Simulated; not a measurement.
System CeN (space group Fm-3m, No. 225); source of the atomic positions: a calculation's input that goes back to an entry of the Crystallography Open Database (an earlier step may have relaxed or displaced it).

Space group Fm-3m (No. 225). a = 5.011 Å, b = 5.011 Å, c = 5.011 Å, α = 90.00°, β = 90.00°, γ = 90.00°

| atom | site | symmetry | x | y | z |
| --- | --- | --- | --- | --- | --- |
| Ce | 4a | m-3m | 0.0000 | 0.0000 | 0.0000 |
| N | 4b | m-3m | 0.5000 | 0.0000 | 0.0000 |

Bonds are taken as Ce–N below 2.8 Å; no other contact counts. The graph is simplified in the usual way: terminal and isolated atoms are pruned, two-connected atoms become edges.

What net does this leave?

The result is a uninodal 6-connected, three-periodic net: Ce and N are 6-connected nodes. It is the pcu net, known from NaCl, ReO3 and the B-X framework of perovskite. It is a single net, without interpenetration.

```
    node  links  point symbol  coordination sequence
Ce and N      6      4^12.6^3     6 18 38 66 102 146
```

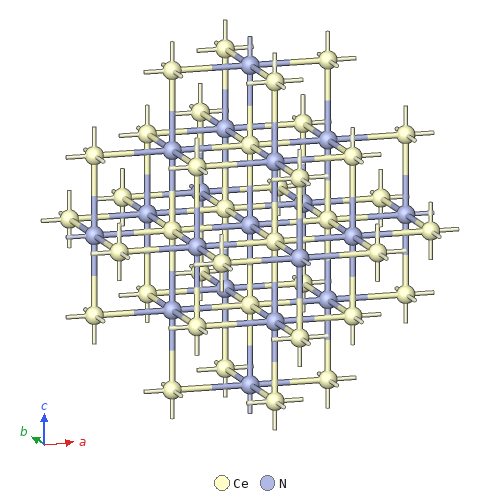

Nodes are coloured by element. Short stubs are edges that leave the cut-out.

Time and hardware: the calculation behind this (2 atoms in its input) took 49 s of wall time on one thread (processor not recorded). The program was a development build.
